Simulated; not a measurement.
System: NbB₂, space group P6/mmm (No. 191).

Structure:
```xyz
3
Lattice="3.0743 0.0000 0.0000 -1.5371 2.6624 0.0000 0.0000 0.0000 3.2785" Properties=species:S:1:pos:R:3 pbc="T T T"
Nb    0.0000    0.0000    0.0000
B     0.0000    1.7749    1.6392
B     1.5371    0.8875    1.6392
```

Calculation: mode Grüneisen parameters, minus d ln(frequency) over d ln(volume), from cells at 0.98 and 1.02 times the rest volume with shape and atoms relaxed, modes matched by rank; plane waves with PAW datasets, Γ-centred k mesh. Level: LDA, no spin polarisation.

wave cutoff 420 eV; k mesh 18×18×14; occupations Fermi–Dirac; smearing width 0.15 eV; phonon method linear response; q mesh 1×1×1.

Describe the result: the mode Grüneisen parameters against frequency.

They run from 1.20 to 2.05; none is negative, so every mode shown stiffens under compression.

```tsv
at	frequency (cm⁻¹)	γ
(0 0 0)	433.5	1.78
(0 0 0)	433.5	1.78
(0 0 0)	493.3	2.05
(0 0 0)	564.5	1.20
(0 0 0)	814.7	1.46
(0 0 0)	814.7	1.46
```

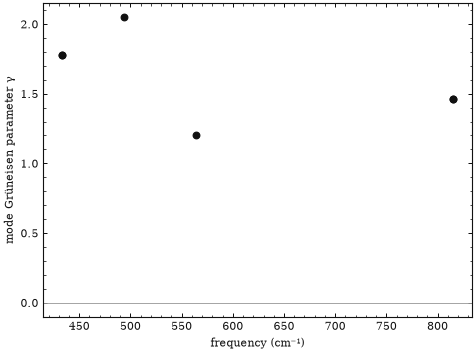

Caveats: metal sensitive to the k mesh.

Wall-clock times: LDA cell relaxation (3 atoms), 22 s; LDA fixed-volume relaxation (2 runs, 3 atoms), 22 to 23 s each; LDA phonon run (3 runs), 84 to 89 s each. They ran on one thread of Arm Neoverse V2. This isn't a like-for-like benchmark. The hosts were shared, so the times are rough. The program was a development build.
